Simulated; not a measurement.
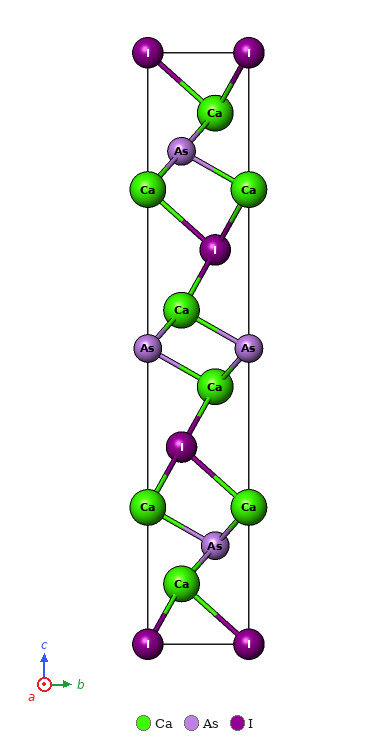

The structure above is drawn in ball-and-stick style and viewed along the a axis. Thin lines show the conventional unit cell, with boundary atoms drawn in all their periodic places.

Cell constants: a = 4.31 Å, b = 4.31 Å, c = 21.83 Å, α = 90.00°, β = 90.00°, γ = 120.00°.

Bonds shown: As–Ca up to 3.60 Å, Ca–I up to 4.09 Å (cut-off distances).

The composition is Ca₂AsI.

Q: Which Bravais lattice does it have?

A: Rhombohedral (trigonal R) lattice; the crystal system is trigonal.

Q: How far does the bonding extend?

A: The bonds build a three-dimensional framework.

It goes back to a structure as deposited in the Crystallography Open Database. The cell was then strained or its atoms displaced on purpose. The program was used for an electronic-structure calculation on it.

The run behind this (4 atoms in its input) took 13 s on one thread of Arm Neoverse V1, with a peak memory of 0.5 GiB. The host was shared, so the time is rough. The program was a development build.
